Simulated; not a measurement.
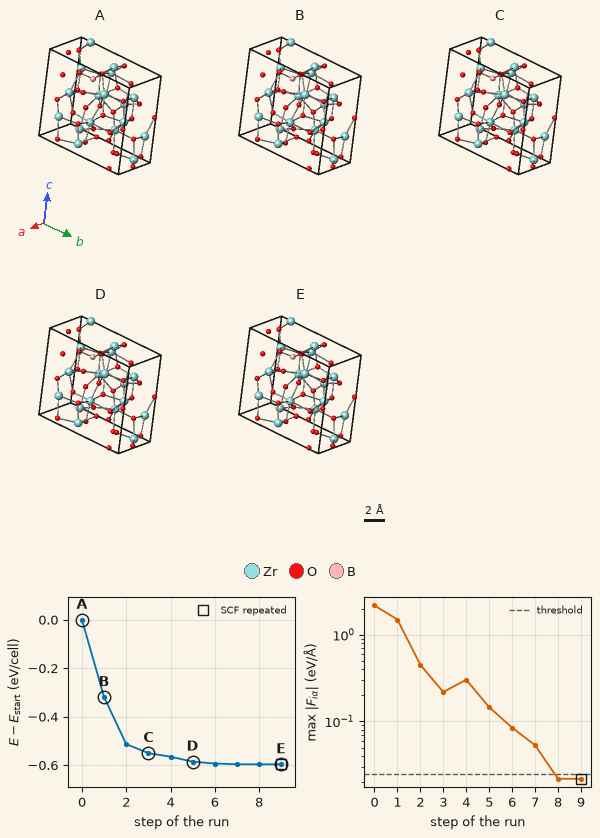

Frames of a relaxation of a defect cell of composition Zr16BO32 (cell charge +1), marked on the history of the run. Style: ball-and-stick. Shown: the cell of the calculation (origin shifted), slightly off an axis.

Case: B interstitial, charge +1, atoms relaxed at the host's cell.

All numbers below come from an electronic-structure code, DFT PBE, scalar-relativistic, plane waves, PAW. (plane-wave cutoff 420 eV; k-point mesh 2 × 2 × 2; occupations gaussian; smearing width 0.01 eV; mesh shifted by (0.5, 0.5, 0.5); no spin polarisation; atoms relaxed in a fixed cell; force threshold 0.025 eV/Å; at most 45 steps)

Q: What happens along the run?

A: The energy falls by 0.596 eV per cell of the calculation in 8 accepted moves (9 points after the start). The largest force component goes from 2.2 to 0.022 eV/Å. 1 step only repeated the SCF at the same geometry. The atom that moves furthest is an O atom (0.26 Å along [1 −2 2]). Largest moves by element: O 0.26 Å, Zr 0.16 Å, B 0.14 Å. The cell doesn't change. Some distances before and after: B–Zr 2.564 → 2.834 Å, Zr–Zr 3.558 → 3.447 Å, O–Zr 2.342 → 2.241 Å, Zr–Zr 3.467 → 3.554 Å. Among the angles between lasting bonds that change: Zr–O–B 87.2° → 102.3°, Zr–O–Zr 117.1° → 127.1°, Zr–O–Zr 125.1° → 132.1°. Cost: 4.4 min on 4 threads of Arm Neoverse V2, on a shared host, peak memory 2.7 GiB. From step 0 to 1: O atoms move most (0.15 Å), energy −0.319 eV per cell of the calculation. From step 1 to 3: a Zr atom moves most (0.06 Å), energy −0.231 eV per cell of the calculation. From step 3 to 5: an O atom moves most (0.08 Å), energy −35.4 meV per cell of the calculation. From step 5 to 9: an O atom moves most (0.05 Å), energy −11.1 meV per cell of the calculation.

Limits of the set-up: the cell is charged, on a uniform background, and energies carry no finite-size correction.
